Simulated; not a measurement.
Structure data:

```yaml
crystal:
  lattice:
    - [-1.51399, 2.62230, 0.00000]
    - [-4.44140, -2.56425, 0.02391]
    - [1.45783, 0.84168, 5.76620]
  atoms:
    - { symbol: Cr, position: [0.00000, 0.00000, 0.00000] }
    - { symbol: Cu, position: [0.00000, 0.50000, 0.50000] }
    - { symbol: O, position: [0.00000, 0.60573, 0.82288] }
    - { symbol: O, position: [0.00000, 0.39427, 0.17712] }
    - { symbol: Cr, position: [0.50000, 0.50000, 0.00000] }
    - { symbol: Cu, position: [0.50000, 0.00000, 0.50000] }
    - { symbol: O, position: [0.50000, 0.10573, 0.82288] }
    - { symbol: O, position: [0.50000, 0.89427, 0.17712] }
```

> What does this file describe?

Its composition is CrCuO2. Strictly the space group is C2/m (No. 12, within 0.01 Å). It is a distorted form of a rhombohedral (trigonal R) structure, space group R-3m (No. 166) within 0.25 Å: delafossite (3R) type. The cell comprises 2 formula units: 2 Cr, 2 Cu, 4 O. The polyhedra are CrO6 octahedra; they share edges. Cr is coordinated by six O in a distorted octahedral arrangement at 2.01 Å. Cu is surrounded by two O in a linear arrangement at 1.86 Å. The coordination shell of O holds three Cr and one Cu in a distorted tetrahedral arrangement (2.01 Å to Cr, 1.86 Å to Cu). Some metal-metal contacts may not be counted. The bonds build a three-dimensional framework.

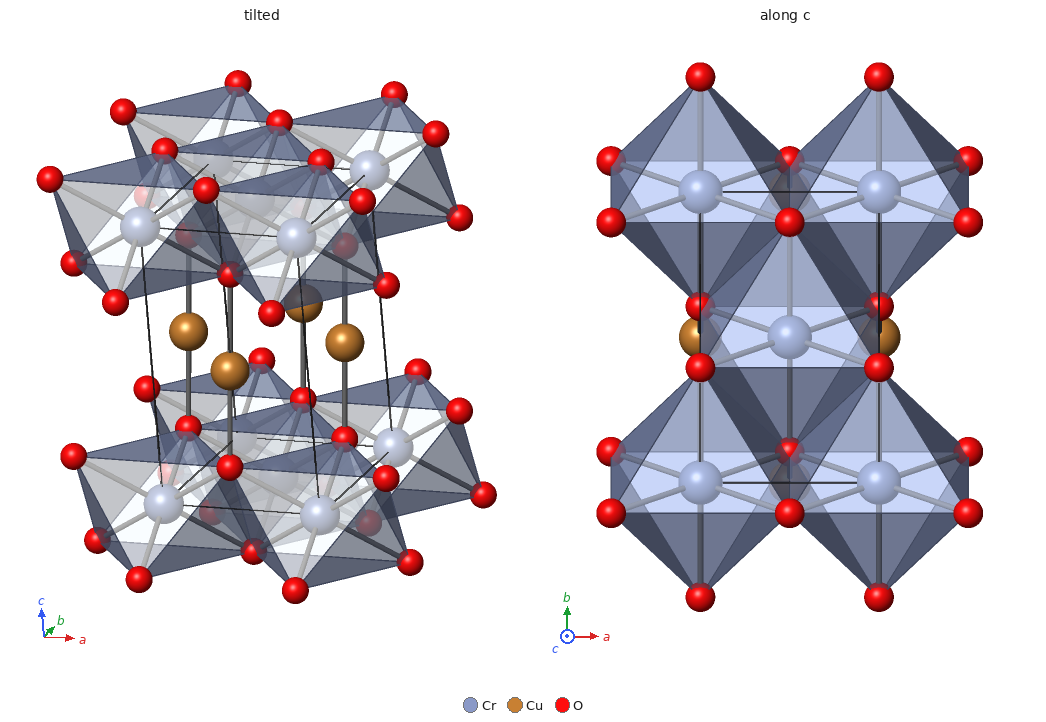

The crystal in a polyhedral representation, seen slightly off an axis and along the c axis. Thin lines show the unit cell, with boundary atoms drawn in all their periodic places. Some neighbours outside the box are added.

Its origin is a structure as deposited in the Crystallography Open Database. It was relaxed at fixed volume with DFT PBE, scalar-relativistic, plane waves, PAW.

Run time: the PBE fixed-volume relaxation behind this (8 atoms in its input) took 7.3 min of wall time on 4 threads of Arm Neoverse V2, with a peak memory of 2.6 GiB. The command was `dft run input.yaml --threads 4 --pin off --max-ram 7168MiB --backend cpu --events-out ev --progress --plain --runs-dir out`. The host was shared, and the program was a development build.
